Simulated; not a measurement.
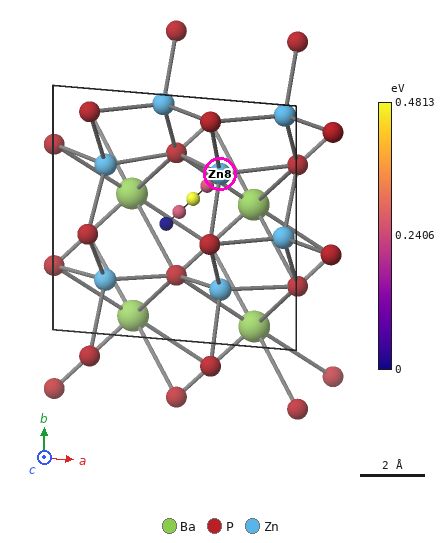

A search for the minimum-energy path of a defect cell of composition Ba₄Zn₇P₈ with a Zn vacancy (19 atoms in the cell) by the nudged elastic band. Images are numbered from 0 (start) to 4 (end). The start is drawn whole; smaller spheres mark the moving atoms (Zn) in the later images, joined by lines and coloured by the energy of the image relative to the start. Style: ball-and-stick. Shown: the simulation cell (origin moved), along the c axis. The moving atom is ringed, with any periodic copies. Bonds to atoms that aren't drawn are left out.

Method: DFT, PAW plane waves, PBE. Set-up: plane-wave cutoff 420 eV; k-point mesh 2 × 2 × 2; Fermi-Dirac smearing 0.05 eV; 3 movable images; climbing image; force threshold 0.1 eV/Å; iteration limit 40.

Question: Describe the path and its energy.

Answer: It is a vacancy jump: a nearby atom moves into the empty site and leaves its own site empty. A Zn atom travels furthest, 2.53 Å from end to end, along [−1 −1 0], on a straight line. At the highest image its nearest neighbour (P) is 2.24 Å away, against 2.41 Å at the start, and the surrounding atoms stand up to 0.18 Å off the mean of their end positions. The two ends have the same energy, and the highest point, image 2, lies 0.48 eV above the start. The band converged in 4 iterations. The largest component of the band force went from 2.1 to 0.03 eV/Å. The climbing image converged on the top of the path. Its curvatures weren't checked. The force threshold of 0.1 eV/Å is loose, so the barrier is approximate.

Limits of the set-up: the k-point mesh may be coarse for a cell with partly filled bands; the periodic images lie only 7.2 Å apart, so the values are limited by the cell's size.

Cost: 3 min on 4 threads of Arm Neoverse V1, with other jobs on the host, peak memory 2.2 GiB.
